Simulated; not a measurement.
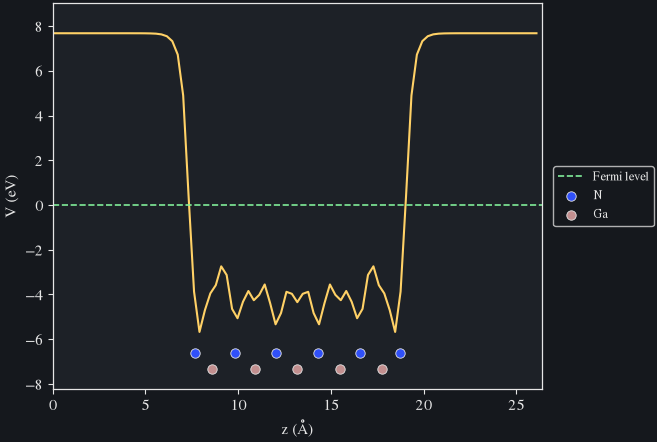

Plane-averaged electrostatic potential energy of an electron across the slab; circles at the bottom mark the heights of the atoms (positions after relaxation).

System: a (100) slab cut from GaN (F-43m), of composition Ga₅N₆ (not the bulk's), ended by N planes, 11 atoms in the cell. Starting structure of the relaxation:

```xyz
11
Lattice="3.2163 0.0000 0.0000 0.0000 3.2163 0.0000 0.0000 0.0000 26.3712" Properties=species:S:1:pos:R:3 pbc="T T T"
N     0.0000    1.6081    7.5000
Ga    1.6081    1.6081    8.6371
N     1.6081    0.0000    9.7742
Ga    0.0000    0.0000   10.9114
N     0.0000    1.6081   12.0485
Ga    1.6081    1.6081   13.1856
N     1.6081    0.0000   14.3227
Ga    0.0000    0.0000   15.4598
N     0.0000    1.6081   16.5970
Ga    1.6081    1.6081   17.7341
N     1.6081    0.0000   18.8712
```

DFT PBE, scalar-relativistic, plane waves, PAW, no spin polarisation, 8×8×1 k mesh, 420 eV cutoff, Gaussian smearing of 0.05 eV.

**What is the work function?**

The work function is 7.66 eV, the same on both faces. The two vacuum levels agree, so the slab has no net dipole along its normal.

**How thick are slab and vacuum?**

The outermost atoms are 11.0 Å apart, which leaves 15.3 Å of vacuum in a cell 26.4 Å high.

The electron count is odd and the run has no spin polarisation, so a magnetic state may lie lower.

Time and hardware: the PBE relaxation behind this (11 atoms in its input) needed 8.8 min of wall time on one thread of Intel Xeon at 2.5 GHz (Skylake/Cascade Lake), with a peak memory of 0.64 GiB. Launch command: `dft run input.yaml --threads 1 --pin off --max-ram 2560MiB --backend cpu --events-out ev --progress --plain --runs-dir out`. The host was shared, so the time is rough. The program was a development build.
